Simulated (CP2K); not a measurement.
System: InAs.

Input file:

```
&GLOBAL
  PROJECT inas_scf
  RUN_TYPE ENERGY_FORCE
  PRINT_LEVEL LOW
&END GLOBAL
&FORCE_EVAL
  METHOD QS
  STRESS_TENSOR ANALYTICAL
  &DFT
    BASIS_SET_FILE_NAME BASIS_MOLOPT_UZH
    POTENTIAL_FILE_NAME POTENTIAL_UZH
    &MGRID
      CUTOFF 450
      REL_CUTOFF 60
      NGRIDS 4
    &END MGRID
    &QS
      METHOD GPW
      EPS_DEFAULT 1.0E-9
    &END QS
    &KPOINTS
      SCHEME MONKHORST-PACK 8 8 8
      GAMMA_CENTERED T
      SYMMETRY T
      SYMMETRY_BACKEND SPGLIB
    &END KPOINTS
    &SCF
      SCF_GUESS ATOMIC
      EPS_SCF 1.0E-6
      MAX_SCF 100
      ADDED_MOS 10
      CHOLESKY OFF
      EPS_EIGVAL 1.0E-7
      &DIAGONALIZATION ON
        ALGORITHM STANDARD
      &END DIAGONALIZATION
      &MIXING ON
        METHOD BROYDEN_MIXING
        ALPHA 0.4
        BETA 1.5
        NBUFFER 8
      &END MIXING
      &SMEAR ON
        METHOD FERMI_DIRAC
        ELECTRONIC_TEMPERATURE [K] 580.226
      &END SMEAR
    &END SCF
    &XC
      &XC_FUNCTIONAL PBE
      &END XC_FUNCTIONAL
    &END XC
    &PRINT
      &KPOINTS ON
      &END KPOINTS
      &MULLIKEN ON
      &END MULLIKEN
      &MO ON
        ENERGIES T
        OCCUPATION_NUMBERS T
        &EACH
          QS_SCF 0
        &END EACH
        ADD_LAST NUMERIC
      &END MO
      &LOWDIN ON
      &END LOWDIN
      &HIRSHFELD ON
        SHAPE_FUNCTION DENSITY
      &END HIRSHFELD
      &E_DENSITY_CUBE ON
        STRIDE 1
      &END E_DENSITY_CUBE
      &V_HARTREE_CUBE ON
        STRIDE 1
      &END V_HARTREE_CUBE
      &ELF_CUBE ON
        STRIDE 1
      &END ELF_CUBE
    &END PRINT
  &END DFT
  &SUBSYS
    &CELL
      ABC 4.2680965312 4.2680965313 4.1550601116
      ALPHA_BETA_GAMMA 59.0959261854 59.0959261851 60.0000000005
      PERIODIC XYZ
    &END CELL
    &COORD
      In  0.0000000000 0.0000000000 0.0000000000
      As  6.4021447968 3.6962800219 2.5091180819
    &END COORD
    &KIND In
      BASIS_SET TZVP-MOLOPT-PBE-GTH-q13
      POTENTIAL GTH-PBE-q13
    &END KIND
    &KIND As
      BASIS_SET TZVP-MOLOPT-PBE-GTH-q5
      POTENTIAL GTH-PBE-q5
    &END KIND
    &PRINT
      &ATOMIC_COORDINATES ON
      &END ATOMIC_COORDINATES
      &CELL ON
      &END CELL
    &END PRINT
  &END SUBSYS
  &PRINT
    &FORCES ON
    &END FORCES
    &STRESS_TENSOR ON
    &END STRESS_TENSOR
  &END PRINT
&END FORCE_EVAL
```

Run with:

```sh
OMP_NUM_THREADS=1 cp2k.psmp -i inas_scf.inp -o inas_scf.out
```

Below, planes, directions and counts refer to the conventional cell (a = 4.27 Å, b = 4.27 Å, c = 10.04 Å, α = 90.00°, β = 90.00°, γ = 120.00°).

Space group R3m; changed on purpose from its base cell (strain c = -0.04); not relaxed (largest force 0.6 eV/Å); computed pressure about 8 GPa in this cell.

Level of theory: Kohn-Sham DFT of a periodic cell, PBE, GTH-PBE with UZH-TZVP basis in CP2K 2026.2.

Question: Predict the valence pseudo-density and electron localisation function between the atoms.

Answer: In–As (2.51 Å): the density is about 0.47 e/Å³ at the midpoint; the ELF is about 0.55 at the midpoint.

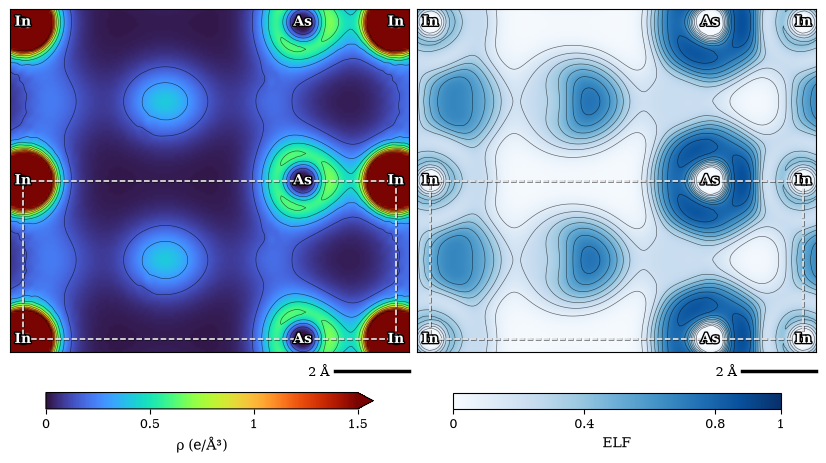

Computed valence pseudo-density and electron localisation function on the (11̄0) plane of the conventional cell, in this order. 

In a pseudopotential calculation such maps are meaningful between the atoms, not at the nuclei.

Cost: the PBE single point behind this (2 atoms in its input) took 67 s on one thread of Arm Neoverse V1. The host was shared with other jobs, which can slow a run.
